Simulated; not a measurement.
**N: density, localisation and related maps**

Input

```
crystal:
  lattice:
    - [-3.5269202438, 0.0, 0.0]
    - [-1.7634601219, -3.0544025283, 0.0]
    - [0.0, 0.0, 13.9505029787]
  atoms:
    - { symbol: "N", position: [0.3333333333, 0.3333333333, 0.8953956348] }
    - { symbol: "N", position: [0.3333333333, 0.3333333333, 0.4061479353] }
    - { symbol: "N", position: [0.3333333333, 0.3333333333, 0.8169713135] }
    - { symbol: "N", position: [0.3333333333, 0.3333333333, 0.327723614] }
    - { symbol: "N", position: [0.6666666667, 0.6666666667, 0.1615240855] }
    - { symbol: "N", position: [0.6666666667, 0.6666666667, 0.650771785] }
    - { symbol: "N", position: [0.6666666667, 0.6666666667, 0.0830997643] }
    - { symbol: "N", position: [0.6666666667, 0.6666666667, 0.5723474638] }
basis:
  ecutwfc: 520.0
kpoints:
  mp_grid: { grid: [7, 7, 2] }
hamiltonian:
  xc: lda
scf:
  occupations: { method: gaussian, width: 0.05 }
output:
  forces: true
  stress: true
  eigenvalues: true
  write_density: true
  write_potential: true
  elf: true
  volumetric_format: npy
```

Command:

```sh
dft run input.yaml --threads 2 --pin off --max-ram 4096MiB --backend cpu --events-out ev --progress --plain --runs-dir out
```

Below, planes, directions and counts refer to the conventional cell (a = 3.53 Å, b = 3.53 Å, c = 13.95 Å, α = 90.00°, β = 90.00°, γ = 120.00°).

Space group P-3m1; a cell that goes back to a database of computed crystals (as listed there, or changed since), not necessarily the ambient phase.

Computed with DFT LDA, scalar-relativistic, plane waves, PAW.

In a PAW calculation such maps are meaningful between the atoms, not at the nuclei.

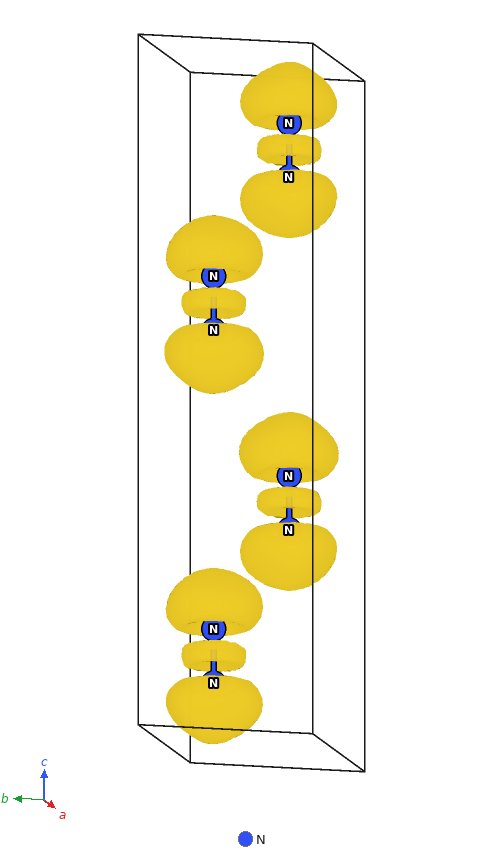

Figure 1. Isosurface of the ELF at 0.75 (yellow), seen at an oblique angle. Core shells and regions of very low density are left out. Sticks mark near contacts.

Describe the localisation domains.

Answer. At this value the surface marks out four regions between bonded N–N atoms (shared pairs) and eight lobes on N, pointing away from the bonds (lone pairs), counted in one cell of 8 atoms. Any copies at cell faces, edges or corners count once. Profiles from the grid: N–N (1.09 Å): the ELF peaks at about 0.85 between the atoms (inside overlapping PAW spheres, so only a guide) (a short, multiple covalent bond).

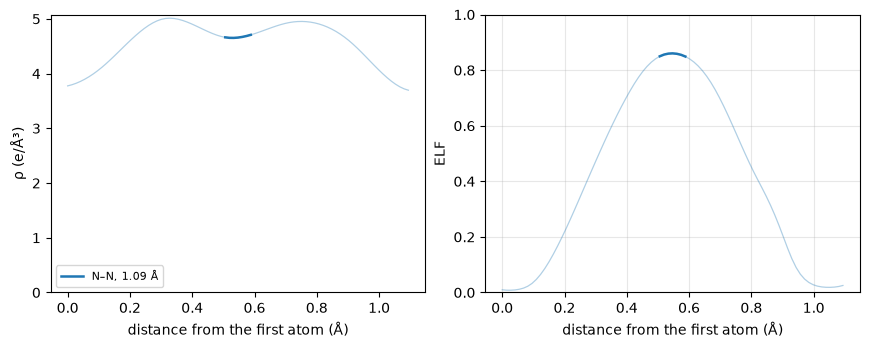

Figure 2. Valence electron density and electron localisation function along straight lines between neighbouring atoms. Thin, pale parts lie inside the atomic spheres.

What can be read from the curves?

Answer. N–N (1.09 Å): ρ at the midpoint is about 4.7 e/Å³; the ELF peaks at about 0.85 between the atoms (inside overlapping PAW spheres, so only a guide) (a short, multiple covalent bond).

Does the calculation make it a metal, or give it a gap?

Answer. It is gapped, with a Kohn–Sham gap of 6.5 eV at the computed k-points, an upper bound to the gap of this method.

Timing: the LDA single point behind this (8 atoms in its input) took 4 s of wall time on 2 threads of Intel Xeon Platinum 8259CL (Skylake/Cascade Lake), with a peak memory of 0.47 GiB. The host was shared, so the time is rough. The program was a development build.
